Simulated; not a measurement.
Run report: AlH₃O₃, field-gradient calculation (part 2 of 2)

Continued. System: AlH₃O₃ (P-1, 28 atoms in the cell). Method: DFT, PBE, plane waves, PAW, no spin polarisation; cutoff 420 eV, 5×4×4 k-mesh, Fermi–Dirac smearing of 0.02 eV. The structure derives from a Materials Project entry.

### Output, continued
```
--- PAW observables at the nuclei: V_zz in 10²¹ V/m², potentials from the cell's mean, atoms counted from 1 ---
  atom   1  Al V_zz =    -0.244385   η = 0.9980   by run symmetry: allowed   C_q = -0.8663 MHz
            electrostatic potential = -1225.382277 V   contact ρ = 10078.174736 e/Å³
  atom   2  Al V_zz =    -0.686017   η = 0.7543   by run symmetry: allowed   C_q = -2.4318 MHz
            electrostatic potential = -1225.140433 V   contact ρ = 10078.175155 e/Å³
  atom   3  Al V_zz =    -0.244385   η = 0.9980   by run symmetry: allowed   C_q = -0.8663 MHz
            electrostatic potential = -1225.382277 V   contact ρ = 10078.174736 e/Å³
  atom   4  Al V_zz =    -0.686017   η = 0.7543   by run symmetry: allowed   C_q = -2.4318 MHz
            electrostatic potential = -1225.140433 V   contact ρ = 10078.175155 e/Å³
  atom   5  H  V_zz =    +3.514224   η = 0.0185   by run symmetry: allowed   C_q = +0.2428 MHz
            electrostatic potential = -36.732741 V   contact ρ = 2.898266 e/Å³
  atom   6  H  V_zz =    +3.970392   η = 0.0307   by run symmetry: allowed   C_q = +0.2744 MHz
            electrostatic potential = -36.591225 V   contact ρ = 3.048372 e/Å³
  atom   7  H  V_zz =    +3.514224   η = 0.0185   by run symmetry: allowed   C_q = +0.2428 MHz
            electrostatic potential = -36.732741 V   contact ρ = 2.898266 e/Å³
  atom   8  H  V_zz =    +3.570162   η = 0.0528   by run symmetry: allowed   C_q = +0.2467 MHz
            electrostatic potential = -36.867871 V   contact ρ = 2.899759 e/Å³
  atom   9  H  V_zz =    +3.294142   η = 0.0433   by run symmetry: allowed   C_q = +0.2276 MHz
            electrostatic potential = -36.895884 V   contact ρ = 2.847969 e/Å³
  atom  10  H  V_zz =    +3.970392   η = 0.0307   by run symmetry: allowed   C_q = +0.2744 MHz
            electrostatic potential = -36.591225 V   contact ρ = 3.048372 e/Å³
  atom  11  H  V_zz =    +3.790909   η = 0.0044   by run symmetry: allowed   C_q = +0.2620 MHz
            electrostatic potential = -36.874636 V   contact ρ = 2.954531 e/Å³
  atom  12  H  V_zz =    +3.570162   η = 0.0528   by run symmetry: allowed   C_q = +0.2467 MHz
            electrostatic potential = -36.867871 V   contact ρ = 2.899759 e/Å³
  atom  13  H  V_zz =    +3.294142   η = 0.0433   by run symmetry: allowed   C_q = +0.2276 MHz
            electrostatic potential = -36.895884 V   contact ρ = 2.847969 e/Å³
  atom  14  H  V_zz =    +3.662971   η = 0.0719   by run symmetry: allowed   C_q = +0.2531 MHz
            electrostatic potential = -36.869074 V   contact ρ = 2.922328 e/Å³
  atom  15  H  V_zz =    +3.790909   η = 0.0044   by run symmetry: allowed   C_q = +0.2620 MHz
            electrostatic potential = -36.874636 V   contact ρ = 2.954531 e/Å³
  atom  16  H  V_zz =    +3.662971   η = 0.0719   by run symmetry: allowed   C_q = +0.2531 MHz
            electrostatic potential = -36.869074 V   contact ρ = 2.922328 e/Å³
  atom  17  O  V_zz =   +10.894719   η = 0.2966   by run symmetry: allowed   C_q = -6.7386 MHz
            electrostatic potential = -618.911397 V   contact ρ = 2155.051969 e/Å³
  atom  18  O  V_zz =   +11.362167   η = 0.5381   by run symmetry: allowed   C_q = -7.0277 MHz
            electrostatic potential = -619.060720 V   contact ρ = 2154.094553 e/Å³
  atom  19  O  V_zz =   +11.822111   η = 0.5539   by run symmetry: allowed   C_q = -7.3122 MHz
            electrostatic potential = -619.148879 V   contact ρ = 2153.998326 e/Å³
  atom  20  O  V_zz =   +11.362167   η = 0.5381   by run symmetry: allowed   C_q = -7.0277 MHz
            electrostatic potential = -619.060720 V   contact ρ = 2154.094553 e/Å³
  atom  21  O  V_zz =   +11.714361   η = 0.2546   by run symmetry: allowed   C_q = -7.2456 MHz
            electrostatic potential = -618.851957 V   contact ρ = 2155.624859 e/Å³
  atom  22  O  V_zz =   +10.894719   η = 0.2966   by run symmetry: allowed   C_q = -6.7386 MHz
            electrostatic potential = -618.911397 V   contact ρ = 2155.051969 e/Å³
  atom  23  O  V_zz =   +11.714361   η = 0.2546   by run symmetry: allowed   C_q = -7.2456 MHz
            electrostatic potential = -618.851957 V   contact ρ = 2155.624859 e/Å³
  atom  24  O  V_zz =    +9.983788   η = 0.5370   by run symmetry: allowed   C_q = -6.1752 MHz
            electrostatic potential = -618.921784 V   contact ρ = 2154.370699 e/Å³
  atom  25  O  V_zz =    +9.983788   η = 0.5370   by run symmetry: allowed   C_q = -6.1752 MHz
            electrostatic potential = -618.921784 V   contact ρ = 2154.370699 e/Å³
  atom  26  O  V_zz =   +10.486136   η = 0.3762   by run symmetry: allowed   C_q = -6.4859 MHz
            electrostatic potential = -618.776282 V   contact ρ = 2154.687087 e/Å³
  atom  27  O  V_zz =   +10.486136   η = 0.3762   by run symmetry: allowed   C_q = -6.4859 MHz
            electrostatic potential = -618.776282 V   contact ρ = 2154.687087 e/Å³
  atom  28  O  V_zz =   +11.822111   η = 0.5539   by run symmetry: allowed   C_q = -7.3122 MHz
            electrostatic potential = -619.148879 V   contact ρ = 2153.998326 e/Å³
--- Band table (eV; the first three rows and the last of 42) ---
  k-point 0: bands = ["-16.6232", "-15.8269", "-15.5595", "-15.4818", "-15.3581", "-15.1799", "-15.1677", "-15.1422", "-14.9319", "-14.8950", "-14.6266", "-14.6243", "-4.8857", "-4.0408", "-4.0196", "-3.7797", "-3.4926", "-3.2672", "-2.6328", "-2.4833", "-2.4132", "-2.3231", "-2.3064", "-2.1241", "-1.8194", "-1.3750", "-0.8126", "-0.7232", "-0.5340", "-0.2904", "0.0060", "0.0916", "0.3567", "0.4074", "0.7355", "0.8688", "1.1060", "1.2400", "1.3575", "1.5197", "1.6346", "1.8365", "1.8748", "1.9126", "1.9181", "2.2414", "2.2443", "2.3479", "7.5392", "10.5813", "10.7969", "11.4339", "11.5109", "11.6944", "11.7361", "12.7185", "12.8985", "12.9496", "13.3406", "13.4956", "13.6123", "14.0315", "14.1203", "14.1309", "14.3269", "14.6814", "14.9830", "15.2559", "15.2870", "15.7880", "15.7895", "16.3884", "16.4526", "16.4817", "16.8043", "16.9349"]
  k-point 1: bands = ["-16.5520", "-16.0395", "-15.5549", "-15.3707", "-15.3096", "-15.1816", "-15.1728", "-15.1407", "-14.9803", "-14.8094", "-14.6564", "-14.6475", "-4.7724", "-4.1243", "-4.0124", "-3.8396", "-3.5238", "-3.2799", "-2.7092", "-2.5039", "-2.3692", "-2.2621", "-2.2138", "-2.1439", "-1.8472", "-1.6463", "-0.6882", "-0.5721", "-0.4903", "-0.2682", "0.0542", "0.1452", "0.4619", "0.4996", "0.7482", "0.8329", "1.0986", "1.1794", "1.2592", "1.4765", "1.6291", "1.7604", "1.8582", "1.8817", "1.9605", "2.1098", "2.2316", "2.3274", "7.9491", "9.9114", "11.2000", "11.4917", "11.6121", "11.7901", "11.9173", "12.6598", "12.7015", "12.9868", "13.2557", "13.3896", "13.4901", "13.9467", "14.0719", "14.1558", "14.4147", "14.6277", "15.0671", "15.1906", "15.4164", "15.6341", "15.8695", "16.2494", "16.4517", "16.5571", "16.8503", "17.0345"]
  k-point 2: bands = ["-16.3947", "-16.2840", "-15.5502", "-15.3029", "-15.2280", "-15.2234", "-15.2126", "-15.1612", "-14.9140", "-14.7363", "-14.7197", "-14.6862", "-4.5723", "-4.3247", "-3.9856", "-3.8851", "-3.5629", "-3.2847", "-2.7600", "-2.5551", "-2.2628", "-2.1965", "-2.1438", "-2.0970", "-1.9698", "-1.8547", "-0.6354", "-0.5810", "-0.4446", "-0.0433", "0.1672", "0.2404", "0.5098", "0.5947", "0.7183", "0.8114", "0.9847", "1.1415", "1.2125", "1.3479", "1.6227", "1.7260", "1.7937", "1.8723", "1.9741", "2.0202", "2.2656", "2.2831", "8.7979", "8.9933", "11.4694", "11.6196", "11.7616", "11.7682", "12.1381", "12.4406", "12.6392", "12.8843", "13.2866", "13.4138", "13.4142", "13.7374", "13.8499", "14.2845", "14.3176", "14.7017", "15.0528", "15.2276", "15.3855", "15.7147", "15.8192", "16.1800", "16.3482", "16.8357", "16.8815", "17.0565"]
  k-point 41: bands = ["-16.1189", "-15.9790", "-15.7555", "-15.5308", "-15.4463", "-15.2965", "-15.0977", "-15.0478", "-14.9202", "-14.8902", "-14.7911", "-14.6756", "-4.4680", "-4.1467", "-3.9374", "-3.6716", "-3.6639", "-3.3805", "-2.9274", "-2.7876", "-2.3092", "-2.2335", "-2.0754", "-1.8499", "-1.5848", "-1.0634", "-0.8424", "-0.7620", "-0.3510", "-0.1838", "-0.0362", "0.1938", "0.3545", "0.4071", "0.7167", "0.7850", "0.9562", "1.1819", "1.3458", "1.4128", "1.5409", "1.6152", "1.6756", "1.7766", "1.8435", "1.9705", "2.1344", "2.4128", "9.8092", "10.3025", "10.5847", "10.7409", "11.1647", "11.8571", "12.1391", "12.3943", "12.4995", "12.8981", "13.0012", "13.4621", "13.8524", "14.1236", "14.3011", "14.4268", "14.5991", "14.9616", "15.0285", "15.2579", "15.3373", "15.5221", "15.7230", "15.8104", "16.1386", "16.2962", "16.4384", "16.5560"]
--- Löwdin populations: 28 sites ---
  site symbol       q [e]
     0     Al      1.7300
     1     Al      1.7279
     2     Al      1.7300
     3     Al      1.7279
     4      H      0.6170
     5      H      0.6285
     6      H      0.6170
     7      H      0.6244
     8      H      0.6236
     9      H      0.6285
    10      H      0.6137
    11      H      0.6244
    12      H      0.6236
    13      H      0.6225
    14      H      0.6137
    15      H      0.6225
    16      O      6.7242
    17      O      6.7479
    18      O      6.7532
    19      O      6.7479
    20      O      6.7224
    21      O      6.7242
    22      O      6.7224
    23      O      6.7407
    24      O      6.7407
    25      O      6.7312
    26      O      6.7312
    27      O      6.7532
  spilling = 0.008185 (of n_electrons = 96.000000)
```

### File populations.tsv
```
# site	symbol	l	j	q
# orbitals = lowdin
# n_electrons = 96.000000
# spilling = 0.008185
0	Al	0_3S	-	0.521959
0	Al	1_3P	-	1.208027
1	Al	0_3S	-	0.527529
1	Al	1_3P	-	1.200399
2	Al	0_3S	-	0.521959
2	Al	1_3P	-	1.208027
3	Al	0_3S	-	0.527529
3	Al	1_3P	-	1.200399
4	H	0_1S	-	0.617030
5	H	0_1S	-	0.628530
6	H	0_1S	-	0.617030
7	H	0_1S	-	0.624427
8	H	0_1S	-	0.623578
9	H	0_1S	-	0.628530
10	H	0_1S	-	0.613678
11	H	0_1S	-	0.624427
12	H	0_1S	-	0.623578
13	H	0_1S	-	0.622488
14	H	0_1S	-	0.613678
15	H	0_1S	-	0.622488
16	O	0_2S	-	1.635585
16	O	1_2P	-	5.088581
17	O	0_2S	-	1.607318
17	O	1_2P	-	5.140544
18	O	0_2S	-	1.602925
18	O	1_2P	-	5.150231
19	O	0_2S	-	1.607318
19	O	1_2P	-	5.140544
20	O	0_2S	-	1.645371
20	O	1_2P	-	5.077007
21	O	0_2S	-	1.635585
21	O	1_2P	-	5.088581
22	O	0_2S	-	1.645371
22	O	1_2P	-	5.077007
23	O	0_2S	-	1.618552
23	O	1_2P	-	5.122168
24	O	0_2S	-	1.618552
24	O	1_2P	-	5.122168
25	O	0_2S	-	1.625269
25	O	1_2P	-	5.105923
26	O	0_2S	-	1.625269
26	O	1_2P	-	5.105923
27	O	0_2S	-	1.602925
27	O	1_2P	-	5.150231
```

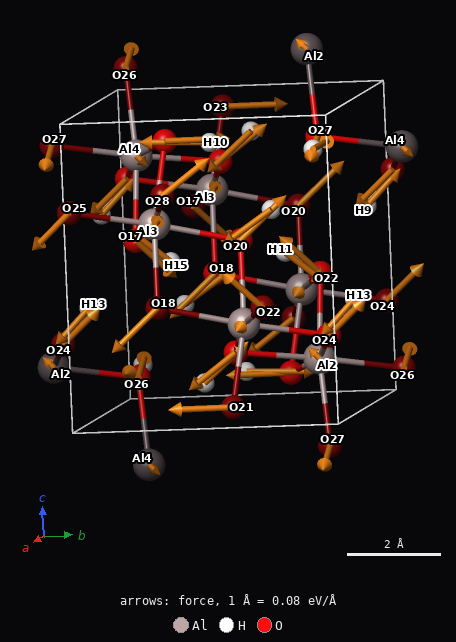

**Figure 1.** Forces on the atoms as orange arrows (ball-and-stick view of the cell of the calculation, seen slightly off an axis; neighbours outside the cell are drawn fainter; atoms are numbered from 1 in the order of the input). The largest act on H6, H10 (0.12 eV/Å); O21, O23 (0.12 eV/Å); O17, O18, O20, O22 (0.11 eV/Å); H5, H7, H14, H16 (0.11 eV/Å), among others. The geometry is not a stationary point of this energy.

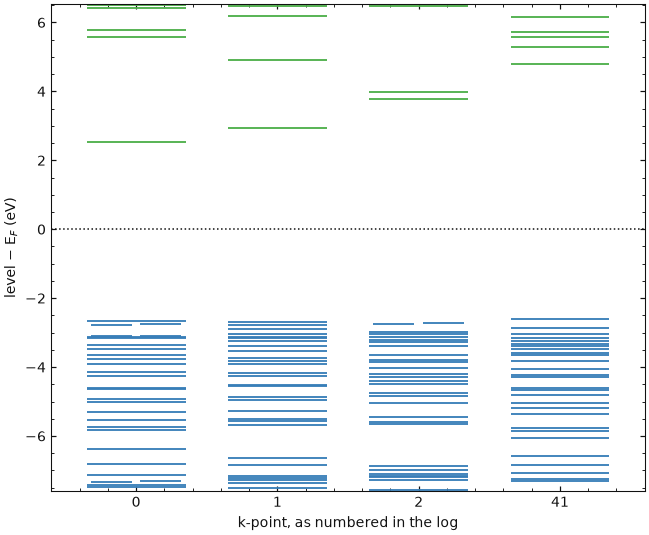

**Figure 2.** Kohn–Sham levels near the Fermi level (dotted) at the few k-points that the log prints; levels within 0.02 eV of each other stand side by side. Among these points the highest filled and lowest empty levels are 5.13 eV apart; the gap on the full mesh, 5.11 eV, has an edge at a point that isn't printed.

### Key numbers

| quantity | value |
| --- | --- |
| outcome | converged |
| space group (tolerance 0.01 Å) | P-1 (2) |
| electrons treated | 96 |
| free energy | −9168.1046 eV |
| Fermi energy | 5.005 eV |
| gap on the k-point mesh | 5.11 eV |
| pressure | −0.02 GPa |
| field gradient V_zz (10²¹ V/m²) | Al −0.24, Al −0.69, Al −0.24, Al −0.69, H 3.51, H 3.97, H 3.51, H 3.57 (the first 8 of 28 sites) |
| largest force (length of the vector) | 0.123 eV/Å |
| wall time | 59 s |
| peak memory | 1.1 GiB |

### Notes

Settings noted for this run: basis.ecutrho_ratio = 9.

Hardware used: one thread of Intel Xeon Platinum 8259CL (Skylake/Cascade Lake). The host was shared, and the program was a development build.
